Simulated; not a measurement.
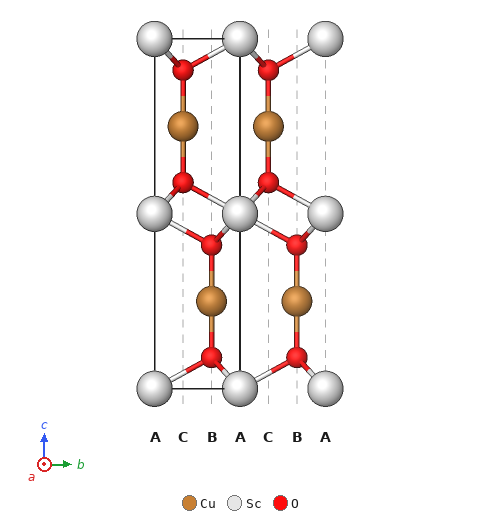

The picture looks along a close-packed row of the hexagonal mesh; c points upwards. The dashed lines mark the three columns A (0, 0), B (1/3, 2/3) and C (2/3, 1/3). The sequence starts with the first layer at or above the cell's origin.

System ScCuO2 (space group P6_3/mmc, No. 194); source of the atomic positions: the input geometry of an electronic-structure calculation (not necessarily at equilibrium).

Question: List the layers of one repeat.

Answer: Sc(A) – O(B) – Cu(B) – O(B) – Sc(A) – O(C) – Cu(C) – O(C) (eight layers in 11.41 Å).

Question: How are the O layers alone stacked?

Answer: O layers alone: BBCC, a sequence in which some neighbouring layers lie directly above each other.

Question: Which positions between or in the O layers do the other atoms fill?

Answer: Cu: two linear sites; Sc: two octahedral sites in each hexagonal cell.

Heights of the layers:

```
layer  atoms (column)  height (Å)  to next (Å)
    1           Sc(A)        0.00         1.02
    2            O(B)        1.02         1.83
    3           Cu(B)        2.85         1.83
    4            O(B)        4.68         1.02
    5           Sc(A)        5.70         1.02
    6            O(C)        6.72         1.83
    7           Cu(C)        8.56         1.83
    8            O(C)       10.39         1.02
```

Timing: the calculation behind this (8 atoms in its input) needed 21 s of wall time on 2 threads (processor not recorded). The program was a development build.
